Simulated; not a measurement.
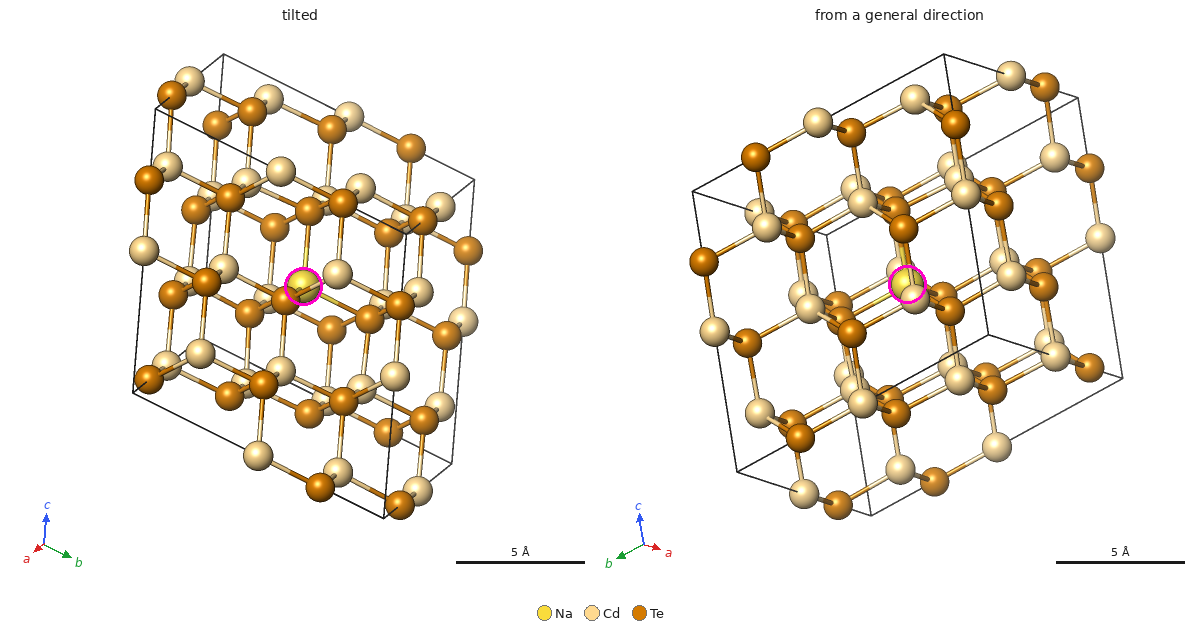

A ball-and-stick picture of a crystal structure, seen slightly off an axis and from a general direction. The supercell is outlined; an atom on or near a face, edge or corner is repeated at each equivalent position. The host is CdTe, in a cell of 32 sites, and the cell is neutral. A ring marks the defect's site.

**What imperfection does the supercell contain?**

Sodium on a cadmium site (a substitutional impurity). It is bonded to four Te in a tetrahedral arrangement at about 3.0 Å.

Results below were computed with DFT PBEsol, scalar-relativistic, plane waves, PAW; the settings were a 420 eV plane-wave basis, a 2×2×2 mesh of k-points, Gaussian smearing of 0.02 eV, collinear spins.

**Is a magnetic moment found?**

Yes, a net moment of 1.0 μB per cell in this solution.

The atoms were relaxed in the host's cell with DFT PBEsol, scalar-relativistic, plane waves, PAW.

Cost: the PBEsol relaxation behind this (32 atoms in its input) took 4.3 min on 8 threads of Arm Neoverse V1, with a peak memory of 6.4 GiB. The machine was shared, and the program was a development build.
